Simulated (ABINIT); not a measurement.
**Li: band-structure run (part 2 of 3)**

The same run, continued: Li (Im-3m, 1 atom in the cell); Kohn-Sham DFT of a periodic cell, SCAN, JTH PAW PBE v2.0, no spin polarisation (ABINIT 10.8.3); cutoff 489.81 eV, 11×11×11 k-mesh, fermi-dirac of 0.05 eV. The structure derives from an entry of the Crystallography Open Database.

Geometry of the input (Å; fractional positions):
```
-1.7547  1.7547  1.7547
1.7547  -1.7547  1.7547
1.7547  1.7547  -1.7547
Li 0.0000  0.0000  0.0000
```

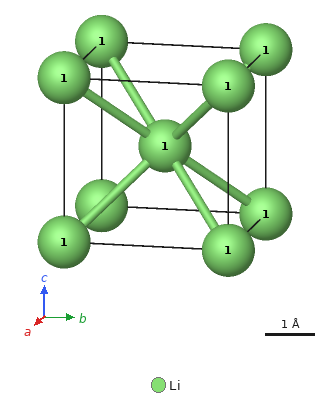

Figure 1. The structure as given in the input (ball-and-stick view of the cell 2 times as large as that of the calculation, set on its symmetry axes, seen slightly off an axis; atoms are numbered from 1 in the order of the input).

**Output, continued**
```
================================================================================
== DATASET  2 ==================================================================

--- !DatasetInfo
iteration_state: {dtset: 2, }
dimensions: {natom: 1, nkpt: 48, mband: 12, nsppol: 1, nspinor: 1, nspden: 1, mpw: 551, }
cutoff_energies: {ecut:  18.0, pawecutdg:  36.0, }
electrons: {nelect:   3.00000000E+00, charge:   0.00000000E+00, occopt:   3.00000000E+00, tsmear:   1.83746611E-03, }
meta: {optdriver: 0, ionmov: 0, optcell: 0, iscf: -2, paral_kgb: 0, }
...

 mkfilename : getden/=0, take file _DEN from output of DATASET   1.

 mkfilename : getkden/=0, take file _KDEN from output of DATASET   1.

 Real(R)+Recip(G) space primitive vectors, cartesian coordinates (Bohr,Bohr^-1):
 R(1)= -3.3158079  3.3158079  3.3158079  G(1)=  0.0000000  0.1507928  0.1507928
 R(2)=  3.3158079 -3.3158079  3.3158079  G(2)=  0.1507928  0.0000000  0.1507928
 R(3)=  3.3158079  3.3158079 -3.3158079  G(3)=  0.1507928  0.1507928  0.0000000
 Unit cell volume ucvol=  1.4582369E+02 bohr^3
 Angles (23,13,12)=  1.09471221E+02  1.09471221E+02  1.09471221E+02 degrees

 Coarse grid specifications (used for wave-functions):

 getcut: wavevector=  0.0000  0.0000  0.0000  ngfft=  24  24  24
         ecut(hartree)=     18.000   => boxcut(ratio)=   2.18806

 Fine grid specifications (used for densities):

 getcut: wavevector=  0.0000  0.0000  0.0000  ngfft=  32  32  32
         ecut(hartree)=     36.000   => boxcut(ratio)=   2.06494
--------------------------------------------------------------------------------

================================================================================
 Non-SCF case, kpt    1 (  0.00000  0.00000  0.00000), residuals and eigenvalues=
  1.89E-12  6.17E-12  3.24E-12  7.06E-13  8.81E-13  1.56E-12  2.18E-12  4.80E-12
  3.49E-13  7.13E-06  4.03E-12  1.30E-12
 -1.7777E+00 -1.4538E-01  5.4776E-01  5.4776E-01  5.4776E-01  7.1671E-01
  7.1671E-01  7.1671E-01  7.5287E-01  7.5289E-01  7.6117E-01  7.6117E-01
 Non-SCF case, kpt    2 (  0.04545 -0.04545  0.04545), residuals and eigenvalues=
  1.84E-12  4.59E-13  4.92E-13  4.41E-12  3.51E-12  3.99E-12  3.76E-12  7.10E-12
  3.13E-11  1.49E-07  1.27E-08  4.22E-05
 -1.7777E+00 -1.4235E-01  5.3098E-01  5.3098E-01  5.3993E-01  6.7370E-01
  6.9361E-01  6.9361E-01  7.2058E-01  7.6828E-01  8.1256E-01  8.1258E-01
 Non-SCF case, kpt    3 (  0.09091 -0.09091  0.09091), residuals and eigenvalues=
  1.74E-12  1.46E-12  3.39E-12  3.81E-12  2.83E-12  5.13E-12  1.98E-12  4.21E-12
  3.76E-12  2.25E-10  2.84E-09  2.66E-05
 -1.7776E+00 -1.3323E-01  4.8847E-01  4.8847E-01  5.2210E-01  5.9843E-01
  6.8551E-01  6.8551E-01  7.3219E-01  8.0828E-01  8.9765E-01  8.9765E-01
 Non-SCF case, kpt    4 (  0.13636 -0.13636  0.13636), residuals and eigenvalues=
  2.44E-12  9.30E-12  5.73E-13  1.27E-12  6.19E-13  3.02E-12  7.04E-13  2.50E-12
  6.51E-12  1.80E-09  3.78E-05  3.08E-04
 -1.7775E+00 -1.1796E-01  4.3668E-01  4.3668E-01  5.0267E-01  5.3105E-01
  6.9644E-01  6.9644E-01  7.5154E-01  8.6223E-01  9.9593E-01  9.9603E-01
 Non-SCF case, kpt    5 (  0.18182 -0.18182  0.18182), residuals and eigenvalues=
  8.92E-13  9.10E-13  7.61E-14  1.56E-13  1.47E-12  1.80E-12  1.77E-12  3.50E-12
  1.29E-12  1.29E-10  9.42E-08  1.49E-06
 -1.7774E+00 -9.6463E-02  3.8567E-01  3.8567E-01  4.7158E-01  4.8600E-01
  7.1957E-01  7.1957E-01  7.7862E-01  9.0877E-01  9.6069E-01  1.1039E+00
 Non-SCF case, kpt    6 (  0.22727 -0.22727  0.22727), residuals and eigenvalues=
  6.78E-12  3.74E-13  4.96E-13  2.56E-12  8.73E-12  1.52E-13  9.16E-13  6.40E-12
  6.95E-12  6.76E-12  3.17E-08  1.48E-04
 -1.7773E+00 -6.8613E-02  3.3932E-01  3.3932E-01  4.2003E-01  4.7344E-01
  7.5213E-01  7.5213E-01  8.1344E-01  8.2893E-01  9.9543E-01  1.2202E+00
 Non-SCF case, kpt    7 (  0.27273 -0.27273  0.27273), residuals and eigenvalues=
  5.11E-12  3.75E-13  2.22E-13  1.08E-12  1.85E-12  2.74E-12  7.06E-13  2.22E-12
  2.32E-12  4.66E-12  8.36E-11  2.32E-03
 -1.7771E+00 -3.4304E-02  2.9916E-01  2.9916E-01  3.7641E-01  4.6443E-01
  7.2456E-01  7.9305E-01  7.9305E-01  8.5599E-01  1.0449E+00  1.3012E+00
 Non-SCF case, kpt    8 (  0.31818 -0.31818  0.31818), residuals and eigenvalues=
  5.88E-12  1.26E-12  9.23E-13  1.47E-12  2.17E-12  6.12E-13  3.56E-12  9.08E-13
  5.74E-12  8.27E-12  1.95E-11  7.34E-06
 -1.7770E+00  6.5490E-03  2.6586E-01  2.6586E-01  3.4072E-01  4.5612E-01
  6.2682E-01  8.4178E-01  8.4178E-01  9.0625E-01  1.0732E+00  1.3329E+00
 Non-SCF case, kpt    9 (  0.36364 -0.36364  0.36364), residuals and eigenvalues=
  5.45E-12  4.89E-12  1.95E-13  7.60E-12  2.84E-13  2.11E-12  2.70E-12  1.17E-12
  2.90E-12  3.01E-12  8.90E-12  1.52E-03
 -1.7769E+00  5.3917E-02  2.3975E-01  2.3975E-01  3.1296E-01  4.3859E-01
  5.4738E-01  8.9782E-01  8.9782E-01  9.6422E-01  1.0803E+00  1.3902E+00
 Non-SCF case, kpt   10 (  0.40909 -0.40909  0.40909), residuals and eigenvalues=
  2.32E-12  3.67E-12  7.73E-13  4.70E-12  1.43E-13  7.76E-12  4.18E-12  6.55E-12
  9.00E-12  6.53E-12  3.27E-10  1.20E-05
 -1.7768E+00  1.0743E-01  2.2101E-01  2.2101E-01  2.9313E-01  3.9047E-01
  5.0766E-01  9.6028E-01  9.6028E-01  1.0298E+00  1.0764E+00  1.3097E+00
 Non-SCF case, kpt   11 (  0.45455 -0.45455  0.45455), residuals and eigenvalues=
  1.80E-12  8.83E-14  4.85E-13  5.86E-12  1.98E-13  2.88E-13  5.28E-13  5.62E-12
  5.99E-11  6.44E-09  2.69E-08  2.67E-07
 -1.7767E+00  1.6511E-01  2.0973E-01  2.0973E-01  2.8123E-01  3.2291E-01
  4.9756E-01  1.0258E+00  1.0258E+00  1.0707E+00  1.1030E+00  1.2234E+00
 Non-SCF case, kpt   12 (  0.50000 -0.50000  0.50000), residuals and eigenvalues=
  2.50E-12  1.12E-13  2.02E-13  1.27E-12  4.79E-14  1.22E-12  7.49E-13  5.05E-12
  3.01E-10  8.59E-09  8.49E-12  2.90E-05
 -1.7767E+00  2.0597E-01  2.0597E-01  2.0597E-01  2.7726E-01  2.7726E-01
  4.9581E-01  1.0683E+00  1.0683E+00  1.0683E+00  1.1738E+00  1.1739E+00
 Non-SCF case, kpt   13 (  0.43750 -0.43750  0.50000), residuals and eigenvalues=
  1.63E-12  1.83E-13  2.81E-13  4.75E-13  2.57E-13  4.93E-13  1.65E-12  7.92E-12
  4.56E-11  8.16E-10  2.86E-06  4.46E-05
 -1.7767E+00  1.7629E-01  1.9379E-01  2.0953E-01  2.9414E-01  3.1426E-01
  4.9722E-01  1.0176E+00  1.0274E+00  1.0714E+00  1.1442E+00  1.1775E+00
 Non-SCF case, kpt   14 (  0.37500 -0.37500  0.50000), residuals and eigenvalues=
  1.48E-12  8.65E-12  1.46E-13  2.66E-13  2.03E-13  7.94E-12  3.69E-13  7.24E-12
  2.74E-12  2.23E-09  2.51E-07  3.50E-07
 -1.7768E+00  1.3289E-01  1.7237E-01  2.2018E-01  3.2873E-01  3.7961E-01
  5.0195E-01  9.2463E-01  9.6536E-01  1.0806E+00  1.1475E+00  1.1883E+00
 Non-SCF case, kpt   15 (  0.31250 -0.31250  0.50000), residuals and eigenvalues=
  3.32E-12  1.70E-12  1.92E-12  8.40E-12  9.32E-13  6.83E-12  1.63E-12  1.71E-12
  5.36E-12  1.22E-07  3.07E-06  3.96E-05
 -1.7769E+00  9.3896E-02  1.5259E-01  2.3785E-01  3.6696E-01  4.5513E-01
  5.1191E-01  8.3075E-01  9.0963E-01  1.0954E+00  1.1626E+00  1.2063E+00
 Non-SCF case, kpt   16 (  0.25000 -0.25000  0.50000), residuals and eigenvalues=
  2.02E-12  5.91E-14  5.70E-12  5.50E-13  9.00E-13  3.32E-13  9.11E-13  5.86E-12
  7.02E-12  2.49E-08  4.46E-07  4.25E-05
 -1.7769E+00  6.1436E-02  1.3667E-01  2.6237E-01  4.0043E-01  5.3083E-01
  5.3864E-01  7.4241E-01  8.6545E-01  1.1147E+00  1.1849E+00  1.2313E+00
 Non-SCF case, kpt   17 (  0.18750 -0.18750  0.50000), residuals and eigenvalues=
  1.08E-12  2.50E-12  1.35E-13  2.35E-13  3.16E-13  4.76E-12  1.92E-12  4.72E-12
  2.20E-12  2.32E-07  2.34E-04  1.95E-03
 -1.7770E+00  3.6003E-02  1.2489E-01  2.9335E-01  4.2258E-01  5.6089E-01
  6.2948E-01  6.6133E-01  8.3593E-01  1.1347E+00  1.2130E+00  1.2308E+00
 Non-SCF case, kpt   18 (  0.12500 -0.12500  0.50000), residuals and eigenvalues=
  6.78E-12  1.02E-13  1.39E-13  9.38E-13  2.39E-13  5.89E-12  4.48E-13  8.58E-12
  1.56E-12  5.70E-07  3.66E-06  1.36E-05
 -1.7771E+00  1.7769E-02  1.1694E-01  3.2971E-01  4.3365E-01  5.8901E-01
  5.9527E-01  7.2715E-01  8.2411E-01  1.1344E+00  1.1508E+00  1.2448E+00
 Non-SCF case, kpt   19 (  0.06250 -0.06250  0.50000), residuals and eigenvalues=
  3.88E-12  1.88E-13  2.98E-13  1.08E-12  4.24E-12  2.36E-12  1.60E-12  9.59E-12
  4.11E-12  6.27E-09  1.29E-07  2.25E-04
 -1.7771E+00  6.8083E-03  1.1240E-01  3.6756E-01  4.3811E-01  5.2955E-01
  6.2111E-01  8.2941E-01  8.3048E-01  1.0567E+00  1.0855E+00  1.2238E+00
 Non-SCF case, kpt   20 (  0.00000  0.00000  0.50000), residuals and eigenvalues=
  1.27E-12  1.95E-12  4.23E-13  3.86E-12  2.09E-12  6.98E-12  7.98E-12  9.61E-12
  7.36E-10  2.06E-10  2.16E-08  7.62E-05
 -1.7771E+00  3.1516E-03  1.1093E-01  3.8891E-01  4.3924E-01  5.0099E-01
  6.3018E-01  8.3660E-01  9.1852E-01  9.6789E-01  1.0578E+00  1.2283E+00
 Non-SCF case, kpt   21 (  0.00000  0.00000  0.43750), residuals and eigenvalues=
  7.00E-13  1.36E-12  8.37E-12  9.14E-14  3.12E-13  9.58E-13  4.40E-12  1.28E-12
  3.56E-12  1.18E-10  5.78E-10  5.31E-05
 -1.7771E+00 -1.3551E-02  1.3439E-01  3.9231E-01  4.4232E-01  5.0468E-01
  6.2826E-01  8.1865E-01  9.2120E-01  9.9342E-01  1.0386E+00  1.2144E+00
 Non-SCF case, kpt   22 (  0.00000  0.00000  0.37500), residuals and eigenvalues=
  8.10E-13  5.55E-12  1.67E-13  1.53E-13  6.67E-13  8.43E-13  5.42E-12  1.07E-12
  2.17E-12  4.52E-09  2.53E-08  2.34E-06
 -1.7772E+00 -4.4295E-02  1.8529E-01  4.0246E-01  4.5144E-01  5.1574E-01
  6.2364E-01  7.8495E-01  9.1752E-01  1.0136E+00  1.0497E+00  1.1160E+00
 Non-SCF case, kpt   23 (  0.00000  0.00000  0.31250), residuals and eigenvalues=
  1.08E-12  5.44E-14  1.78E-13  1.74E-12  1.88E-12  6.25E-13  8.11E-13  3.25E-12
  8.02E-11  6.72E-06  7.94E-06  2.50E-04
 -1.7773E+00 -7.4174E-02  2.4842E-01  4.1921E-01  4.6612E-01  5.3417E-01
  6.1893E-01  7.5261E-01  8.8627E-01  1.0220E+00  1.0224E+00  1.1043E+00
 Non-SCF case, kpt   24 (  0.00000  0.00000  0.25000), residuals and eigenvalues=
  2.21E-12  5.58E-12  8.11E-14  2.63E-12  4.66E-13  4.00E-13  4.84E-12  4.52E-12
  1.80E-10  3.12E-07  9.47E-06  7.43E-05
 -1.7774E+00 -9.9580E-02  3.1938E-01  4.4223E-01  4.8537E-01  5.5994E-01
  6.1694E-01  7.2705E-01  8.4165E-01  9.3592E-01  1.0224E+00  1.0370E+00
 Non-SCF case, kpt   25 (  0.00000  0.00000  0.18750), residuals and eigenvalues=
  1.55E-12  1.86E-12  2.25E-12  3.36E-13  2.25E-12  6.04E-13  4.35E-13  5.49E-12
  5.52E-12  1.44E-10  1.53E-08  5.53E-08
 -1.7775E+00 -1.1958E-01  3.9535E-01  4.7074E-01  5.0716E-01  5.9297E-01
  6.2054E-01  7.1130E-01  7.9869E-01  8.5777E-01  9.4105E-01  9.5157E-01
 Non-SCF case, kpt   26 (  0.00000  0.00000  0.12500), residuals and eigenvalues=
  2.73E-12  4.79E-13  2.74E-12  4.73E-13  6.12E-13  2.45E-12  6.45E-12  8.68E-12
  1.01E-10  5.58E-09  1.19E-06  2.45E-07
 -1.7776E+00 -1.3392E-01  4.7039E-01  5.0288E-01  5.2787E-01  6.3308E-01
  6.3464E-01  7.0883E-01  7.6315E-01  7.9008E-01  8.6862E-01  8.7443E-01
 Non-SCF case, kpt   27 (  0.00000  0.00000  0.06250), residuals and eigenvalues=
  1.54E-12  3.35E-13  7.99E-12  6.84E-12  1.33E-12  4.30E-12  4.07E-12  9.33E-12
  1.07E-09  1.20E-10  1.07E-07  4.29E-08
 -1.7777E+00 -1.4252E-01  5.2792E-01  5.3329E-01  5.4258E-01  6.7177E-01
  6.7931E-01  7.2350E-01  7.3831E-01  7.3962E-01  8.0598E-01  8.0662E-01
 Non-SCF case, kpt   28 (  0.00000  0.00000  0.00000), residuals and eigenvalues=
  1.89E-12  6.17E-12  3.24E-12  7.06E-13  8.81E-13  1.56E-12  2.18E-12  4.80E-12
  3.49E-13  7.13E-06  4.03E-12  1.30E-12
 -1.7777E+00 -1.4538E-01  5.4776E-01  5.4776E-01  5.4776E-01  7.1671E-01
  7.1671E-01  7.1671E-01  7.5287E-01  7.5289E-01  7.6117E-01  7.6117E-01
 Non-SCF case, kpt   29 (  0.02500  0.02500  0.02500), residuals and eigenvalues=
  1.69E-12  2.63E-13  2.60E-12  3.71E-12  2.27E-12  8.60E-12  7.51E-12  5.24E-12
  1.25E-11  8.70E-12  6.38E-12  2.26E-12
 -1.7777E+00 -1.4263E-01  5.2875E-01  5.3800E-01  5.3800E-01  6.7502E-01
  6.7502E-01  7.3942E-01  7.3942E-01  7.4259E-01  7.6477E-01  8.4005E-01
 Non-SCF case, kpt   30 (  0.05000  0.05000  0.05000), residuals and eigenvalues=
  1.83E-12  2.44E-13  1.39E-12  2.94E-12  4.04E-13  2.19E-12  4.13E-12  8.39E-12
  1.07E-10  8.37E-12  5.30E-10  1.43E-10
 -1.7776E+00 -1.3438E-01  4.9024E-01  5.0114E-01  5.0114E-01  6.4404E-01
  6.4404E-01  7.4913E-01  7.4913E-01  7.7556E-01  8.0113E-01  9.4011E-01
 Non-SCF case, kpt   31 (  0.07500  0.07500  0.07500), residuals and eigenvalues=
  2.87E-12  4.55E-13  7.31E-13  1.43E-12  9.15E-13  9.49E-13  4.54E-12  3.12E-12
  5.00E-12  5.09E-13  1.14E-09  1.63E-04
 -1.7775E+00 -1.2062E-01  4.4318E-01  4.4318E-01  4.4991E-01  6.4451E-01
  6.4451E-01  7.6669E-01  7.6669E-01  7.9353E-01  8.7226E-01  1.0498E+00
 Non-SCF case, kpt   32 (  0.10000  0.10000  0.10000), residuals and eigenvalues=
  6.52E-12  1.66E-13  2.34E-12  9.09E-12  2.78E-13  4.86E-12  2.25E-12  1.05E-12
  8.73E-11  2.41E-10  5.99E-09  5.94E-05
 -1.7774E+00 -1.0137E-01  3.8121E-01  3.8121E-01  4.1325E-01  6.6133E-01
  6.6133E-01  7.9144E-01  7.9144E-01  8.1870E-01  9.4132E-01  1.0916E+00
 Non-SCF case, kpt   33 (  0.12500  0.12500  0.12500), residuals and eigenvalues=
  9.59E-13  4.34E-12  3.24E-13  1.47E-12  4.65E-13  4.73E-12  9.22E-12  2.41E-12
  2.48E-12  4.42E-12  3.27E-11  6.97E-06
 -1.7773E+00 -7.6640E-02  3.2237E-01  3.2237E-01  3.8181E-01  6.8774E-01
  6.8774E-01  8.2328E-01  8.2328E-01  8.5106E-01  9.7748E-01  1.1196E+00
 Non-SCF case, kpt   34 (  0.15000  0.15000  0.15000), residuals and eigenvalues=
  3.26E-12  2.87E-13  3.71E-12  2.30E-12  6.41E-13  3.46E-12  5.67E-12  2.23E-12
  8.78E-12  6.81E-12  1.95E-09  1.37E-05
 -1.7772E+00 -4.6503E-02  2.6892E-01  2.6892E-01  3.5589E-01  7.2132E-01
  7.2132E-01  8.6215E-01  8.6215E-01  8.9061E-01  9.7290E-01  1.1795E+00
 Non-SCF case, kpt   35 (  0.17500  0.17500  0.17500), residuals and eigenvalues=
  7.95E-12  2.51E-13  5.73E-12  2.28E-12  1.27E-13  3.95E-12  2.33E-12  1.37E-12
  6.82E-12  1.52E-12  1.70E-11  4.08E-08
 -1.7771E+00 -1.1104E-02  2.2172E-01  2.2172E-01  3.3536E-01  7.6056E-01
  7.6056E-01  9.0796E-01  9.0796E-01  9.3735E-01  9.5650E-01  1.1356E+00
 Non-SCF case, kpt   36 (  0.20000  0.20000  0.20000), residuals and eigenvalues=
  2.06E-12  4.14E-13  1.55E-12  4.07E-12  5.34E-13  1.06E-12  8.51E-13  5.20E-12
  4.94E-12  6.24E-12  4.70E-12  6.14E-11
 -1.7771E+00  2.9220E-02  1.8114E-01  1.8114E-01  3.2003E-01  8.0343E-01
  8.0343E-01  9.3733E-01  9.6039E-01  9.6039E-01  9.9126E-01  1.1017E+00
 Non-SCF case, kpt   37 (  0.22500  0.22500  0.22500), residuals and eigenvalues=
```

Cost: the SCAN band structure behind this took 31 s on one thread of Arm Neoverse V1. Launch command: `abinit run.abi > log 2>&1`. The host was shared, so the time is rough.
